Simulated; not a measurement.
Here is a crystal structure:

```yaml
crystal:
  lattice:
    - [3.49282, 0.00000, 0.00000]
    - [0.00000, 3.49282, 0.00000]
    - [0.00000, 0.00000, 4.71732]
  atoms:
    - { symbol: Pb, position: [0.00000, 0.00000, 0.00000] }
    - { symbol: Pb, position: [0.50000, 0.50000, 0.50000] }
```

Question: Give a crystallographic description of this input.

Answer: The element is lead. It is body-centred tetragonal, space group I4/mmm (No. 139). The cell holds two atoms. The Pb atoms are each bonded to twelve Pb in a cuboctahedral arrangement at 3.42 to 3.49 Å. The bonds build a three-dimensional framework.

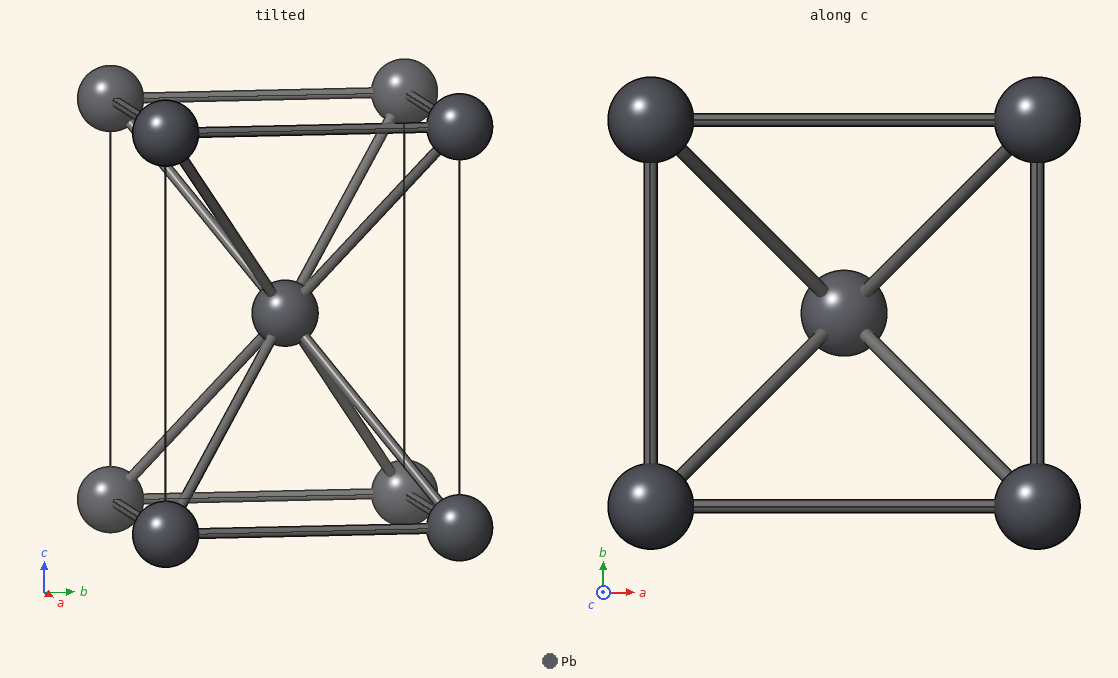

Figure: ball-and-stick view slightly off an axis and along the c axis. The parallelepiped is the conventional unit cell.

Source of the structure: a measured structure from the Crystallography Open Database. The cell was then strained or its atoms displaced on purpose. It was the input of a calculation with the program.

At this level of theory the run's own cell isn't at rest (compressed, at 5 GPa), so its distances can differ from those at equilibrium, the more so the softer the solid.

The PBE single point behind this needed 7.8 s (wall time) on one thread of Arm Neoverse V1, with a peak memory of 0.38 GiB. Launch command: `dft run input.yaml --threads 1 --pin off --max-ram 2560MiB --backend cpu --events-out ev --progress --plain --runs-dir out`. The host was shared, and the program was a development build.
